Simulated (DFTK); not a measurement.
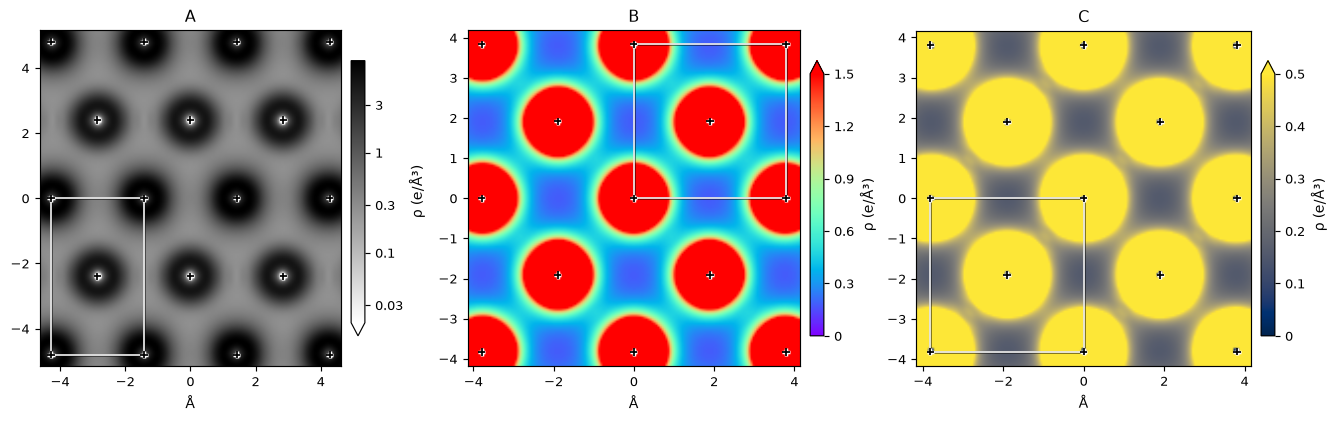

The valence pseudo-density of 3 systems, each on a plane through atoms (crosses mark nuclei in the plane).

Level of theory: Kohn-Sham DFT of a periodic cell, PBE, dojo.nc.sr.PBE.v0_4_1.standard.upf (DFTK).

System 1: NbIr, the (011̄) plane of the conventional cell. Space group P4/mmm; computed pressure about 6 GPa in this cell.

System 2: Rh, the (100) plane of the conventional cell. Space group Fm-3m; computed pressure about 5 GPa in this cell.

```
Rh
1.0
     3.81223    0.00000    0.00000
     0.00000    3.81223    0.00000
     0.00000    0.00000    3.81223
Rh
4
Direct
  0.00000 0.00000 0.00000
  0.50000 0.50000 0.00000
  0.50000 0.00000 0.50000
  0.00000 0.50000 0.50000
```

System 3: Ir, the (11̄0) plane of the conventional cell. Space group I4/mmm; changed on purpose from its base cell (strain = -0.01); computed pressure about 17 GPa in this cell.

```cif
data_structure
_symmetry_space_group_name_H-M 'P 1'
_symmetry_Int_Tables_number 1
_cell_length_a 2.7091
_cell_length_b 2.7091
_cell_length_c 3.7929
_cell_angle_alpha 90.000
_cell_angle_beta 90.000
_cell_angle_gamma 90.000
_cell_volume 27.84
loop_
_atom_site_label
_atom_site_type_symbol
_atom_site_fract_x
_atom_site_fract_y
_atom_site_fract_z
_atom_site_occupancy
Ir1 Ir 0.50000 0.50000 0.50000 1
Ir2 Ir 0.00000 0.00000 0.00000 1
```

Match each panel to its system.

Panel A is system 1, NbIr: the plane holds Ir and Nb. Nb–Ir (2.79 Å): ρ at the midpoint is about 0.36 e/Å³. Panel B is system 3, Ir: the plane holds Ir. Ir–Ir (2.70 Å): ρ is about 0.46 e/Å³ halfway. Panel C is system 2, Rh: the plane holds Rh. Rh–Rh (2.70 Å): ρ at the midpoint is about 0.38 e/Å³.

Wall time of the runs: PBE cell relaxation, 87 s; PBE single point (2 runs), 88 s to 4.1 min each. They ran on one thread of various Intel Xeon processors. Launch command: `julia --threads=1 run.jl`. The times give a sense of scale, and aren't a controlled comparison. The hosts were shared with other jobs.
